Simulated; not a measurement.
Given this structure:

```
W S Te
1.0
     5.60220    0.00000    0.00000
     0.00000    9.70156    0.00000
    -1.80515    0.00000    6.88613
W S Te
6 10 2
Cartesian
  4.6863 8.0541 0.0588
  4.6336 4.8508 0.0630
  1.8852 6.4983 0.0588
  1.8852 3.2033 0.0588
  1.8325 0.0000 0.0630
  4.6863 1.6475 0.0588
  3.7331 3.2308 1.6190
  3.7381 0.0000 1.5443
  3.7331 6.4708 1.6190
  -0.8707 8.0859 5.4103
  1.9304 6.4664 5.4103
  0.9320 8.0816 1.6190
  0.9370 4.8508 1.5443
  0.9320 1.6200 1.6190
  1.9304 3.2351 5.4103
  -0.8707 1.6157 5.4103
  -0.8723 4.8508 5.0011
  1.9288 0.0000 5.0011
```

Question: Before looking at a picture, describe the arrangement of atoms.

Answer: The compound is TeW3S5. Space group: Cm (No. 8). Lattice: base-centred monoclinic. The cell comprises 2 formula units: 2 Te, 6 W, 10 S. Around each W lie five S and one Te in a distorted trigonal prismatic arrangement (2.40 to 2.42 Å to S, 2.72 Å to Te). S sits among three W in a trigonal pyramidal arrangement at 2.40 to 2.42 Å. Each Te has three W in a trigonal pyramidal arrangement at 2.72 Å. Some metal-metal contacts may not be counted. The contacts within bonding distance build TeW3S5 layers parallel to (001).

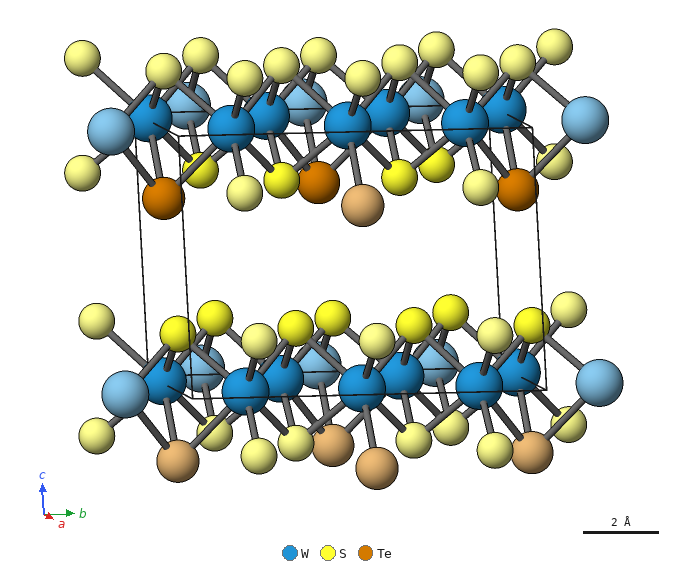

Ball-and-stick model, viewed slightly off an axis. The conventional unit cell is drawn as a box. Every bond is drawn to its end, so some atoms lie outside the box, in fainter colours. Colours: tellurium orange, tungsten blue, sulfur yellow.

The cell started as a structure listed in the Materials Project, with elements exchanged, so it need not be a known form of the compound. It is drawn as it came out of a relaxation with the program, DFT r2SCAN, scalar-relativistic, plane waves, PAW.

Time and hardware: the r2SCAN cell relaxation behind this (9 atoms in its input) took 5.8 min (wall time) on 2 threads of Intel Xeon Platinum 8488C (Sapphire Rapids), with a peak memory of 1.1 GiB. Command: `dft run input.yaml --threads 2 --pin off --max-ram 5120MiB --backend cpu --events-out ev --progress --plain --runs-dir out`. The host was shared, and the program was a development build.
